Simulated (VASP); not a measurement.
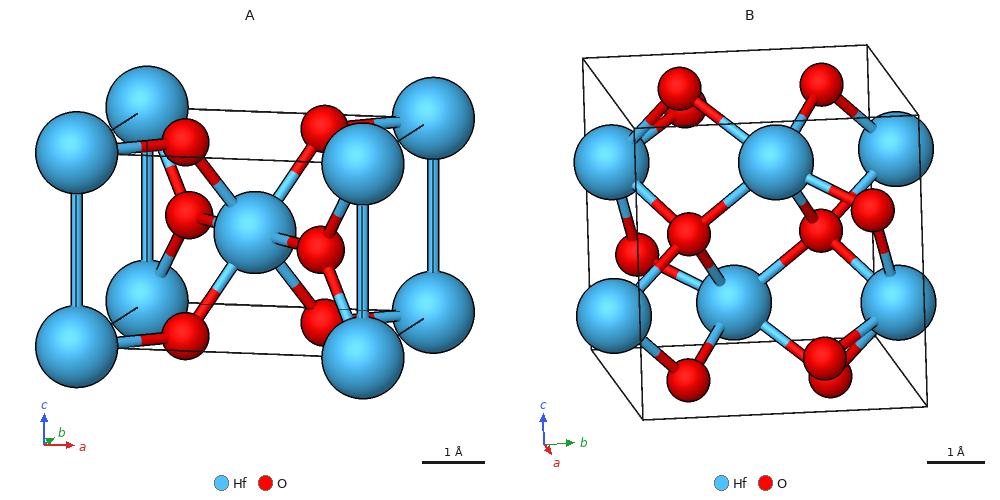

Two structures of HfO₂, each relaxed (cell and atoms) at zero pressure; conventional cells in solid outline, small ones repeated, each panel with its own scale. Alike in all runs: VASP 6.6.1; functional LDA; VASP's PAW LDA potentials, release 64 (Hf_pv, O); cutoff 600 eV; occupations fermi-dirac, width 0.05 eV; no spin polarisation; no spin-orbit coupling.

**Name the structure in each panel.**

A: rutile, P4₂/mnm; B: 12 atoms a cell on a primitive monoclinic lattice, P2₁/c.

**Rank them by energy, lowest first.**

B, then A (+78 meV/atom), static energies at zero smearing.

**Collect the results in a table.**

| panel | space group | E − E(lowest) (meV/atom) | volume (Å³/atom) | gap (eV) |
| --- | --- | --- | --- | --- |
| B | P2₁/c | 0 | 11.0 | 4.00 |
| A | P4₂/mnm | 78 | 12.1 | 3.87 |

The starts are database entries or structure types tried for this composition, and the most stable form need not be among them. Gaps are the least found among the computed k-points; where the band edges lie elsewhere, the true gap is smaller, at times by an eV.

Caveat: spin-orbit coupling is left out, which shifts the gaps of compounds of heavy elements; semilocal functionals give gaps below the measured ones.

Time and hardware: of two timed runs behind this (LDA cell relaxation; inputs of 6 to 12 atoms), the shorter took 5.1 min of wall time and the longer 37 min, on one MPI rank of Intel Xeon 6975P-C (Granite Rapids) or Intel Xeon Platinum 8488C (Sapphire Rapids). Launch command: `mpirun -np 1 vasp_std > vasp.out`. The hosts were shared with other jobs.
